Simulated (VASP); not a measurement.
Electronic-structure run of ZrS₂ (part 1 of 2)

- system: ZrS₂ (P-3m1, 3 atoms in the cell)
- method: Kohn-Sham DFT of a periodic cell, PBEsol, VASP PAW PBE potentials, recommended, no spin polarisation (VASP 6.6.1)

The structure derives from a Materials Project entry.

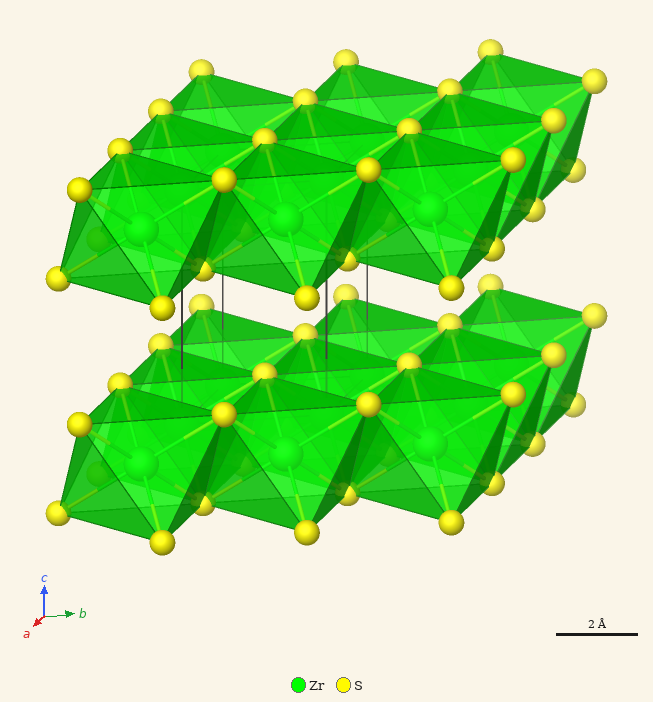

The structure as given in the input (polyhedral view of the cell of the calculation, repeated 2 × 2 × 1, seen slightly off an axis; polyhedra are completed across the faces of the cell).

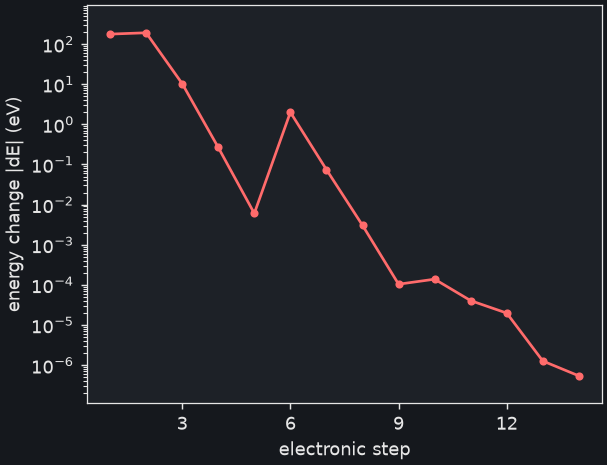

Convergence of the self-consistent field: energy change |dE| against the electronic step. It takes 14 electronic steps. The density is held fixed in the first few steps, and dE rises again when its update begins.

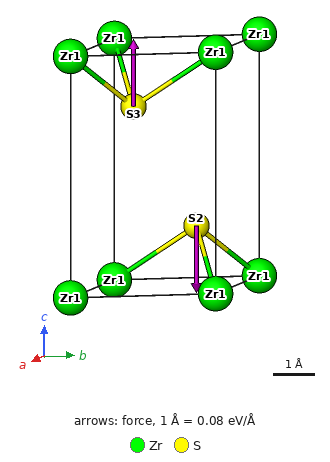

Forces on the atoms as pink arrows (ball-and-stick view of the cell of the calculation, seen slightly off an axis; atoms are numbered from 1 in the order of the input). The largest act on S2, S3 (0.14 eV/Å). The geometry is not a stationary point of this energy.

The input that produced these results follows, with the program's output.

**INCAR**
```
PREC = Accurate
ENCUT = 520
EDIFF = 1E-6
ISMEAR = 0
SIGMA = 0.02
LREAL = False
LASPH = True
NELM = 100
ALGO = Normal
ISIF = 2
LWAVE = False
LCHARG = False
LMAXMIX = 4
GGA = PS
```

**KPOINTS**
```
Automatic mesh
0
Gamma
  8 8 6
```

**KPOINTS_OPT**
```
path GMKGALHA,LM,KH
20
line-mode
reciprocal
 0.0000000000  0.0000000000  0.0000000000  G
 0.5000000000  0.0000000000  0.0000000000  M

 0.5000000000  0.0000000000  0.0000000000  M
 0.3333333333  0.3333333333  0.0000000000  K

 0.3333333333  0.3333333333  0.0000000000  K
 0.0000000000  0.0000000000  0.0000000000  G

 0.0000000000  0.0000000000  0.0000000000  G
 0.0000000000  0.0000000000  0.5000000000  A

 0.0000000000  0.0000000000  0.5000000000  A
 0.5000000000  0.0000000000  0.5000000000  L

 0.5000000000  0.0000000000  0.5000000000  L
 0.3333333333  0.3333333333  0.5000000000  H

 0.3333333333  0.3333333333  0.5000000000  H
 0.0000000000  0.0000000000  0.5000000000  A

 0.5000000000  0.0000000000  0.5000000000  L
 0.5000000000  0.0000000000  0.0000000000  M

 0.3333333333  0.3333333333  0.0000000000  K
 0.3333333333  0.3333333333  0.5000000000  H
```

**POSCAR**
```
ZrS2
1.0
    3.6913825498      0.0000000000      0.0000000000
   -1.8456912749      3.1968310632      0.0000000000
    0.0000000000      0.0000000000      6.0410770100
Zr S
1 2
Direct
    0.0000000000      0.0000000000      0.0000000000
    0.3333333333      0.6666666667      0.2379099700
    0.6666666667      0.3333333333      0.7620900300
```

Launched with:
```bash
cat potpaw_PBE.64/Zr_sv/POTCAR potpaw_PBE.64/S/POTCAR > POTCAR
mpirun -np 1 vasp_std > vasp.out
```

**OSZICAR**
```
N       E                     dE             d eps       ncg     rms          rms(c)
DAV:   1     0.177169994845E+03    0.17717E+03   -0.12031E+04  1600   0.137E+03
DAV:   2    -0.139897280092E+02   -0.19116E+03   -0.18841E+03  2112   0.313E+02
DAV:   3    -0.243409246667E+02   -0.10351E+02   -0.10336E+02  2784   0.692E+01
DAV:   4    -0.246069045275E+02   -0.26598E+00   -0.26590E+00  2296   0.952E+00
DAV:   5    -0.246129510321E+02   -0.60465E-02   -0.60464E-02  2544   0.122E+00    0.167E+01
DAV:   6    -0.226129654324E+02    0.20000E+01   -0.82109E+00  1832   0.161E+01    0.806E+00
DAV:   7    -0.225385200630E+02    0.74445E-01   -0.63721E-01  2560   0.480E+00    0.340E+00
DAV:   8    -0.225354719507E+02    0.30481E-02   -0.73483E-02  2192   0.188E+00    0.694E-01
DAV:   9    -0.225355760437E+02   -0.10409E-03   -0.90105E-03  2344   0.679E-01    0.402E-01
DAV:  10    -0.225357148573E+02   -0.13881E-03   -0.20580E-03  2280   0.329E-01    0.138E-01
DAV:  11    -0.225356743341E+02    0.40523E-04   -0.23931E-04  2240   0.101E-01    0.436E-02
DAV:  12    -0.225356941792E+02   -0.19845E-04   -0.64348E-05  1992   0.480E-02    0.256E-02
DAV:  13    -0.225356929092E+02    0.12700E-05   -0.32653E-06  1840   0.104E-02    0.122E-02
DAV:  14    -0.225356934503E+02   -0.54111E-06   -0.22742E-06  2136   0.833E-03
   1 F= -.22535693E+02 E0= -.22535693E+02  d E =-.312838E-70
       N       E                     dE             ncg
DAV:   1    -0.214780680714E+04   -0.35348E+05     1600
DAV:   2    -0.113286083864E+05   -0.91808E+04     2152
DAV:   3    -0.117965085925E+05   -0.46790E+03     2896
DAV:   4    -0.118054860317E+05   -0.89774E+01     2112
DAV:   5    -0.118057674869E+05   -0.28146E+00     2560
DAV:   6    -0.118057704180E+05   -0.29311E-02     2152
DAV:   7    -0.118057705357E+05   -0.11766E-03     2656
DAV:   8    -0.118057705368E+05   -0.11092E-05     1752
DAV:   9    -0.118057705369E+05   -0.14001E-06     1840
       N       E                     dE             ncg
DAV:   1    -0.127938644521E+04   -0.15165E+05     1600
DAV:   2    -0.110139079205E+05   -0.97345E+04     2168
DAV:   3    -0.115904617962E+05   -0.57655E+03     2880
DAV:   4    -0.116035144919E+05   -0.13053E+02     2096
DAV:   5    -0.116039069195E+05   -0.39243E+00     2624
DAV:   6    -0.116039107286E+05   -0.38091E-02     2136
DAV:   7    -0.116039108715E+05   -0.14297E-03     2656
DAV:   8    -0.116039108730E+05   -0.14478E-05     1744
DAV:   9    -0.116039108732E+05   -0.17561E-06     1904
       N       E                     dE             ncg
DAV:   1    -0.208011932850E+04   -0.38988E+05     1600
DAV:   2    -0.113147717388E+05   -0.92347E+04     2144
DAV:   3    -0.117952453194E+05   -0.48047E+03     2896
DAV:   4    -0.118045084772E+05   -0.92632E+01     2160
DAV:   5    -0.118047779754E+05   -0.26950E+00     2632
DAV:   6    -0.118047806052E+05   -0.26297E-02     2056
DAV:   7    -0.118047807129E+05   -0.10776E-03     2616
DAV:   8    -0.118047807140E+05   -0.10713E-05     1752
DAV:   9    -0.118047807141E+05   -0.15095E-06     1832
       N       E                     dE             ncg
DAV:   1     0.101151826324E+05   -0.27379E+05      968
DAV:   2     0.484047559250E+04   -0.52747E+04     1232
DAV:   3     0.457950615384E+04   -0.26097E+03     1736
DAV:   4     0.457446996366E+04   -0.50362E+01     1280
DAV:   5     0.457430863284E+04   -0.16133E+00     1592
DAV:   6     0.457430663862E+04   -0.19942E-02     1184
DAV:   7     0.457430656785E+04   -0.70769E-04     1624
DAV:   8     0.457430656723E+04   -0.61439E-06     1000
```

**Parts of OUTCAR**
```
PREC = Accurate
   ENCUT = 520
   EDIFF = 1E-6
   ISMEAR = 0
   LREAL = False
   LASPH = True
   NELM = 100
   ISIF = 2
   GGA = PS

 ion  position               nearest neighbor table
   1  0.000  0.000  0.000-   2 2.57   3 2.57   2 2.57   3 2.57   3 2.57   2 2.57
   2  0.333  0.667  0.238-   1 2.57   1 2.57   1 2.57
   3  0.667  0.333  0.762-   1 2.57   1 2.57   1 2.57

  LATTYP: Found a hexagonal cell.
 ALAT       =     3.6913825498
 C/A-ratio  =     1.6365350728

  Lattice vectors:

 A1 = (   3.6913825498,   0.0000000000,   0.0000000000)
 A2 = (  -1.8456912749,   3.1968310632,   0.0000000000)
 A3 = (   0.0000000000,   0.0000000000,   6.0410770100)

Analysis of symmetry for initial positions (statically):
=====================================================================
 Subroutine PRICEL returns:
 Original cell was already a primitive cell.

 Routine SETGRP: Setting up the symmetry group for a
 hexagonal supercell.

 Subroutine GETGRP returns: Found 12 space group operations
 (whereof 12 operations were pure point group operations)
 out of a pool of 24 trial point group operations.

The static configuration has the point symmetry D_3d.

Analysis of symmetry for dynamics (positions and initial velocities):
=====================================================================
 Subroutine PRICEL returns:
 Original cell was already a primitive cell.

 Routine SETGRP: Setting up the symmetry group for a
 hexagonal supercell.

 Subroutine GETGRP returns: Found 12 space group operations
 (whereof 12 operations were pure point group operations)
 out of a pool of 24 trial point group operations.

The dynamic configuration has the point symmetry D_3d.

 Subroutine INISYM returns: Found 12 space group operations
 (whereof 12 operations are pure point group operations),
 and found     1 'primitive' translations

----------------------------------------------------------------------------------------

                                     Primitive cell

  volume of cell :      71.2891

  direct lattice vectors                    reciprocal lattice vectors
     3.691382550  0.000000000  0.000000000     0.270901210  0.156404887  0.000000000
    -1.845691275  3.196831063  0.000000000     0.000000000  0.312809773  0.000000000
     0.000000000  0.000000000  6.041077010     0.000000000  0.000000000  0.165533397

  length of vectors
     3.691382550  3.691382550  6.041077010     0.312809773  0.312809773  0.165533397

  position of ions in fractional coordinates (direct lattice)
     0.000000000  0.000000000  0.000000000
     0.333333333  0.666666667  0.237909970
     0.666666667  0.333333333  0.762090030

  ion indices of the primitive-cell ions
   primitive index   ion index
                 1           1
                 2           2
                 3           3

----------------------------------------------------------------------------------------

 KPOINTS: Automatic mesh

Automatic generation of k-mesh.
 Grid dimensions read from file:
 generate k-points for:    8    8    6

 Generating k-lattice:

  Cartesian coordinates                     Fractional coordinates (reciprocal lattice)
     0.033862651  0.019550611  0.000000000     0.125000000 -0.000000000  0.000000000
     0.000000000  0.039101222  0.000000000     0.000000000  0.125000000  0.000000000
     0.000000000  0.000000000  0.027588900     0.000000000  0.000000000  0.166666667

  Length of vectors
     0.039101222  0.039101222  0.027588900

  Shift w.r.t. Gamma in fractional coordinates (k-lattice)
     0.000000000  0.000000000  0.000000000

 Subroutine IBZKPT returns following result:
 ===========================================

 Found     50 irreducible k-points:

 Following reciprocal coordinates:
            Coordinates               Weight
  0.000000  0.000000  0.000000      1.000000
  0.125000 -0.000000  0.000000      6.000000
  0.250000 -0.000000  0.000000      6.000000
  0.375000 -0.000000  0.000000      6.000000
  0.500000 -0.000000  0.000000      3.000000
  0.125000  0.125000  0.000000      6.000000
  0.250000  0.125000  0.000000     12.000000
  0.375000  0.125000  0.000000     12.000000
  0.250000  0.250000  0.000000      6.000000
  0.375000  0.250000  0.000000      6.000000
  0.000000  0.000000  0.166667      2.000000
  0.125000 -0.000000  0.166667      6.000000
  0.000000  0.125000  0.166667      6.000000
  0.250000 -0.000000  0.166667      6.000000
  0.000000  0.250000  0.166667      6.000000
  0.375000 -0.000000  0.166667      6.000000
  0.000000  0.375000  0.166667      6.000000
  0.500000 -0.000000  0.166667      6.000000
  0.125000  0.125000  0.166667     12.000000
  0.250000  0.125000  0.166667     12.000000
 -0.125000  0.375000  0.166667     12.000000
  0.375000  0.125000  0.166667     12.000000
 -0.125000  0.500000  0.166667     12.000000
  0.250000  0.250000  0.166667     12.000000
 [... further k-points ...]
```
